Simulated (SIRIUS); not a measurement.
## AgI: 7 runs along one coordinate

System: AgI (Fm-3m, 2 atoms in the cell).
Method: Kohn-Sham DFT of a periodic cell, PBEsol, dojo-sr-pbesol-0.4.1-standard, no spin polarisation (SIRIUS 7.10.0).

The 7 runs differ only in the geometry, by an even scaling of the cell at fixed fractional positions. The structure derives from a Materials Project entry.

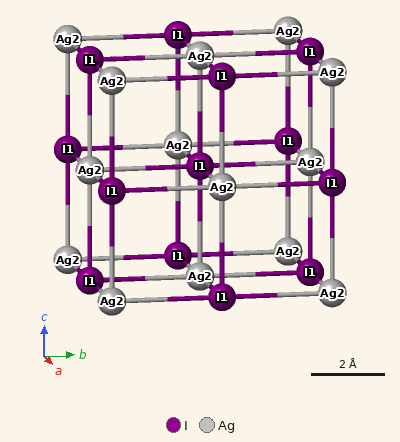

Figure 1. The structure of run 4 (ball-and-stick view of the cell 4 times as large as that of the calculation, set on its symmetry axes, seen slightly off an axis; atoms are numbered from 1 in the order of the input). An atom can appear more than once, as a periodic image.

### Input of run 4
```
{
  "control": {
    "processing_unit": "cpu",
    "verbosity": 2,
    "num_bands_to_print": 21,
    "print_forces": true,
    "print_stress": true
  },
  "parameters": {
    "electronic_structure_method": "pseudopotential",
    "xc_functionals": ["XC_GGA_X_PBE_SOL", "XC_GGA_C_PBE_SOL"],
    "gk_cutoff": 9.1,
    "pw_cutoff": 18.2,
    "ngridk": [8, 8, 8],
    "shiftk": [0, 0, 0],
    "smearing": "fermi_dirac",
    "smearing_width": 0.0018374661,
    "num_bands": 21,
    "num_mag_dims": 0,
    "num_dft_iter": 100,
    "energy_tol": 1e-08,
    "density_tol": 1e-06
  },
  "iterative_solver": {
    "type": "davidson",
    "min_tolerance": 1e-09,
    "tolerance_scale": [0.1, 0.25]
  },
  "mixer": {
    "type": "anderson",
    "beta": 0.7,
    "max_history": 8
  },
  "settings": {
    "tol_ne": 1e-10,
    "pseudo_grid_cutoff": 6.5
  },
  "unit_cell": {
    "lattice_vectors": [
      [0.0, 5.828860231408, 5.828860231408],
      [5.828860231408, 0.0, 5.828860231408],
      [5.828860231408, 5.828860231408, 0.0]
    ],
    "atom_coordinate_units": "lattice",
    "atom_types": ["I", "Ag"],
    "atom_files": {
      "I": "I.json",
      "Ag": "Ag.json"
    },
    "atoms": {
      "I": [
        [0.5, 0.5, 0.5]
      ],
      "Ag": [
        [0.0, 0.0, 0.0]
      ]
    }
  }
}
```

Command:
```bash
upf_to_json I.upf
upf_to_json Ag.upf
OMP_NUM_THREADS=1 sirius.scf --input=sirius.json --output=out.json --task=0
```

Lattice vectors (Å) and fractional positions of run 4:
```
   0.000000    3.084500    3.084500
   3.084500    0.000000    3.084500
   3.084500    3.084500    0.000000
I   0.500000  0.500000  0.500000
Ag  0.000000  0.000000  0.000000
```

Run 6 differs from it as follows:
```diff
-      [0.0, 5.828860231408, 5.828860231408],
-      [5.828860231408, 0.0, 5.828860231408],
-      [5.828860231408, 5.828860231408, 0.0]
+      [0.0, 5.905564557036, 5.905564557036],
+      [5.905564557036, 0.0, 5.905564557036],
+      [5.905564557036, 5.905564557036, 0.0]
```

### Results, with one run withheld

| run | volume per atom (Å³) | free energy per atom, from the lowest run given (meV) | pressure (GPa) | gap on the mesh (eV) |
| --- | --- | --- | --- | --- |
| 1 | 27.586 | 0.00 | −1.13 | 0.46 |
| 2 | 28.173 | 5.47 | −1.93 | 0.52 |
| 3 | 28.759 | 13.67 | −2.63 | 0.58 |
| 4 | 29.346 | 24.25 | −3.23 | 0.63 |
| 5 | 29.933 | 36.90 | −3.75 | 0.68 |
| 6 | 30.520 | ? | ? | ? |
| 7 | 31.107 | 67.31 | −4.60 | 0.78 |

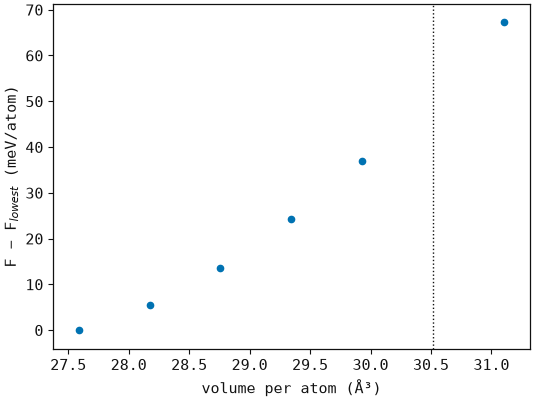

Figure 2. Free energy per atom of the runs given; the dotted line marks run 6.

What should run 6 give?

A cubic polynomial in V^(−2/3) (the Birch–Murnaghan form), fitted to the 6 runs given, misses them by under 0.01 meV per atom. With x = V^(−2/3) − 0.10567 Å⁻², it reads F = 19.769 − 7617.9 x + 6.3049e+05 x² + 4.2884e+06 x³ (meV per atom). At run 6 it gives 51.33 meV per atom, and the run itself gives 51.34. The slope of the fit gives a pressure −dF/dV of −4.16 GPa there, and the run prints −4.21 GPa. The fit has no minimum inside this range. The gap on the mesh goes, without turning, from 0.46 eV in run 1 to 0.78 eV in run 7; run 6 has 0.73 eV. These are gaps of this functional on this mesh, which can miss the band edges; they aren't the measured gap.

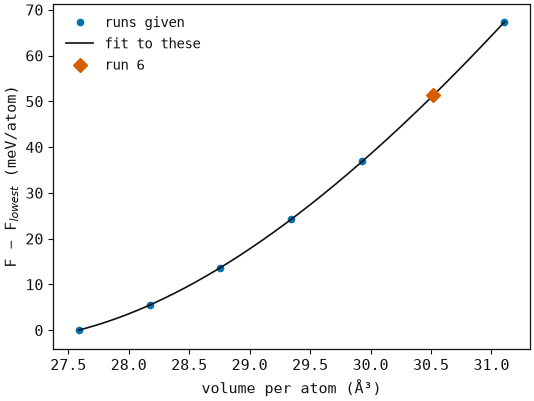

Figure 3. The fit and the withheld run.

### Some lines of the output (run 6)
```
[...]
[find] band gap (eV)                  :       0.72866339
[find] Efermi                         :       0.26185592
[find] Total energy                   :    -167.85543471 (Ha),    -335.71086942 (Ry)
[find] Free energy (E-TS)             :    -167.85543542 (Ha),    -335.71087084 (Ry)
[find] band gap (eV)                  :       0.72944494
[find] Efermi                         :       0.26182214
[find] Total energy                   :    -167.85543472 (Ha),    -335.71086943 (Ry)
[find] band gap (eV)                  :       0.72959852
[find] Efermi                         :       0.26181504
[find] Total energy                   :    -167.85543472 (Ha),    -335.71086944 (Ry)
[find] band gap (eV)                  :       0.72963109
[find] Efermi                         :       0.26181437
[find] band gap (eV)                  :       0.72962527
[find] Efermi                         :       0.26181454
```

Time and hardware: 7 timed runs behind this (PBEsol single point; inputs of 2 atoms) needed 67 to 81 s of wall time each (median 71 s), on one thread of Arm Neoverse V1. The hosts were shared with other jobs.
